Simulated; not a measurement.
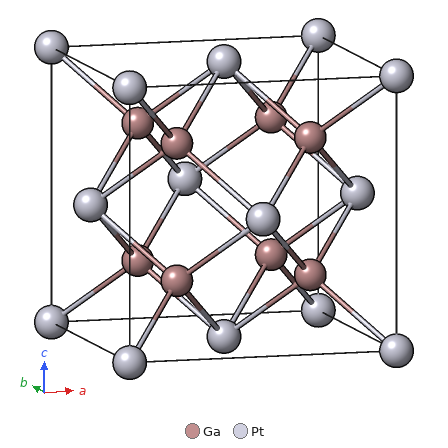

System: Ga₂Pt, space group Fm-3m (No. 225). The picture shows the conventional cell.

Starting cell:
```cif
data_structure
_symmetry_space_group_name_H-M 'P 1'
_symmetry_Int_Tables_number 1
_cell_length_a 4.2476
_cell_length_b 4.2476
_cell_length_c 4.2476
_cell_angle_alpha 60.000
_cell_angle_beta 60.000
_cell_angle_gamma 60.000
_cell_volume 54.19
loop_
_atom_site_label
_atom_site_type_symbol
_atom_site_fract_x
_atom_site_fract_y
_atom_site_fract_z
_atom_site_occupancy
Ga1 Ga 0.25000 0.25000 0.25000 1
Ga2 Ga 0.75000 0.75000 0.75000 1
Pt1 Pt 0.00000 0.00000 0.00000 1
```

Calculation: plane-wave density functional theory, PAW datasets, Methfessel-Paxton smearing 0.2 eV: resistivity and Hall coefficient from the Boltzmann equation with scattering by harmonic phonons alone, displaced supercell. Level: PBE, no spin polarisation.

- PAW set: soft_2
- wave cutoff: 420 eV
- k mesh: 10×10×10
- supercell: (2, 2, 2)
- fine mesh: 20×20×20

The resistivity zz equals the resistivity xx.

Describe the result: the resistivity xx and Hall coefficient against temperature. The temperature takes the values 50, 100, 200, 300, 500 K.

The resistivity xx rises from 1.3 μΩ·cm at temperature 50 K to 21.7 μΩ·cm at 500 K. The Hall coefficient falls from 19.94 ×10⁻¹¹ m³/C at temperature 50 K to 16.39 ×10⁻¹¹ m³/C at 500 K. The transport lambda xx is 0.678. The transport lambda zz is 0.678.

```csv
temperature (K),resistivity xx (μΩ·cm),Hall coefficient (×10⁻¹¹ m³/C)
50,1.3,19.94
100,3.7,17.69
200,8.3,16.74
300,12.8,16.54
500,21.7,16.39
```

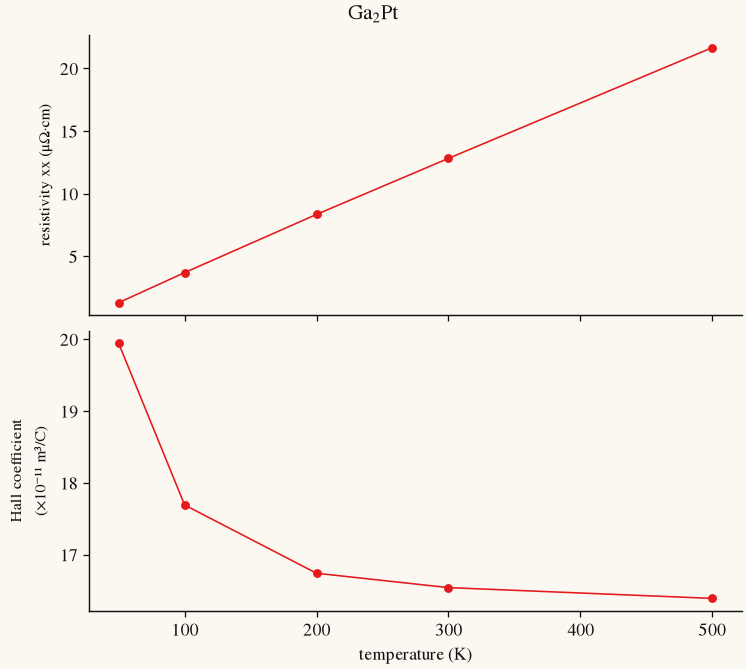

Note: no spin-orbit coupling, which matters for these elements; not converged in the fine mesh; small supercell, couplings not converged in it.

Cost: the PBE phonon run behind this needed 49 s (wall time) on 8 threads of AMD EPYC 9R45 (Zen 5), with a peak memory of 4.7 GiB. The command was `dft run input.yaml --threads 8 --pin off --max-ram 15360MiB --backend cpu --events-out ev --progress --plain --runs-dir out`. The host was shared, and the program was a development build.
